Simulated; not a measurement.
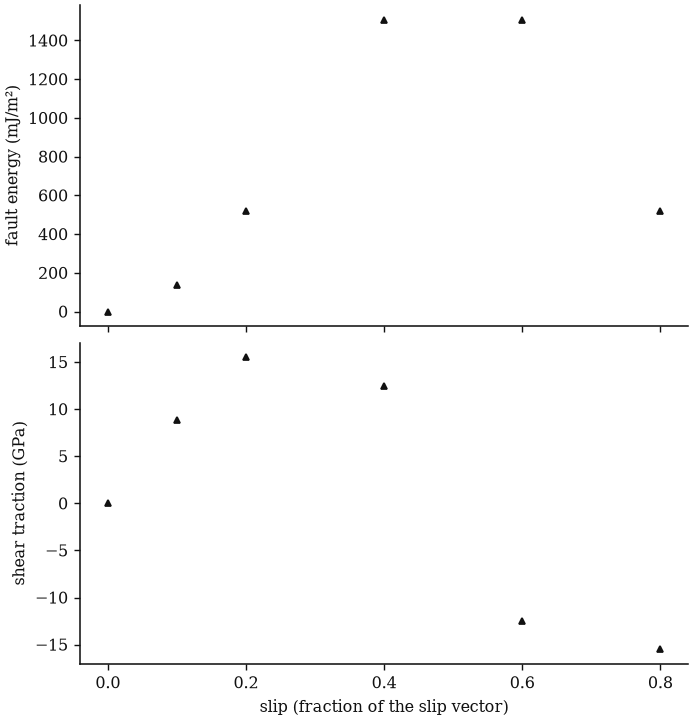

The figure shows the fault energy and shear traction against slip for Ti₅Al₂C₃, space group R-3m (No. 166).

Cell as given: a = 3.046 Å, b = 3.046 Å, c = 16.168 Å, α = 95.40°, β = 95.40°, γ = 60.00°; 10 atoms.

Calculation: rigid slide of a crystal across a plane by tilting cell vector c, one fault a cell, unrelaxed, by plane-wave density functional theory with PAW datasets, free energies less that of the undisturbed cell; scalar-relativistic. Level: PBEsol, no spin polarisation.

wave cutoff 420 eV; k mesh 15×15×3; occupations Gaussian; smearing width 0.15 eV; k shift (0, 0, 0) (mesh steps); start relaxed; height of the cut 0 (fraction of cell vector c); slip vector (1, 0) (multiples of cell vectors a and b).

The points at slip 0.6 and 0.8 follow from computed ones by symmetry.

The numbers behind the figure:

```tsv
slip (fraction of the slip vector)	fault energy (mJ/m²)	shear traction (GPa)
0.0	0.0	0.00
0.1	137.8	8.86
0.2	517.4	15.50
0.4	1507.6	12.45
0.6	1507.6	-12.45
0.8	517.4	-15.50
```

Run times: 4 of the runs behind this (PBEsol single point; inputs of 10 atoms) took 37 s to 1.7 min of wall time each, on 2 threads of Arm Neoverse V2. The hosts were shared with other jobs. The program was a development build.
